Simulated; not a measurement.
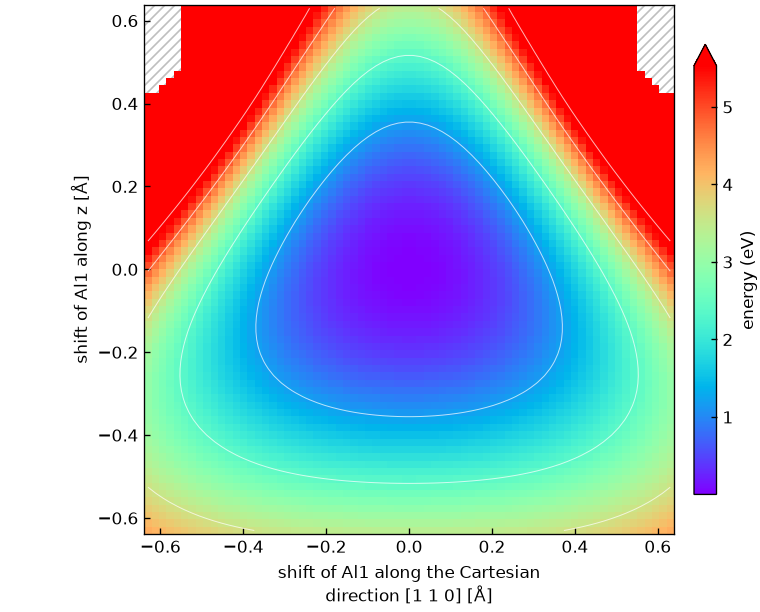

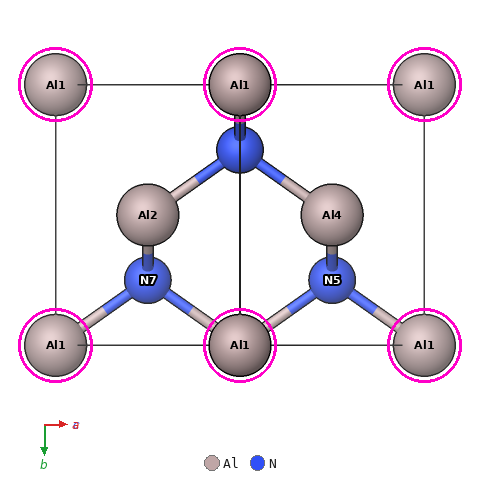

Energy landscape of AlN (F-43m, No. 216; 8 atoms in the cell). One atom moved over a plane, all else fixed (x, y and z along the cube axes). Coordinates scanned: (1) shift of Al1 along the Cartesian direction [1 1 0]; (2) shift of Al1 along z. Nothing is relaxed (all other atoms fixed). The scan uses an 11 × 11 grid; 59 points were computed and 58 follow by symmetry. At 4 points there is no value (left out of the scan, as a rule where atoms come close). Points are written as (first, second). Energies: eV per cell, counted from the lowest grid point. The band gap closes in part of the range. Computed with DFT PBE, scalar-relativistic, plane waves, PAW. Settings: cutoff 420 eV, k-mesh 6×6×6, gaussian smearing 0.05 eV, no spin polarisation.

The picture shows a smooth colour map with a few white contour lines, one colour for all values above the top of the scale, hatched blanks where no value was computed. Between grid points the surface is interpolated. The second picture is the structure at the lowest point

> Summarise what can be read from the map.

The lowest grid point is at (0.000 Å, 0.000 Å). No other kind of well shows on this grid. The highest grid point, (−0.504 Å, 0.630 Å), lies 18.1 eV above the lowest. Near the minimum the well is nearly round, with a curvature of about 20 eV/Å².

Each point was launched as `dft run input.yaml --threads 2 --pin off --max-ram 4096MiB --backend cpu --events-out ev --progress --plain --runs-dir out`. The whole map (59 points run) took 13 min on 2 threads of Arm Neoverse N1, with other jobs on the host.

PAW datasets: the set soft_1.
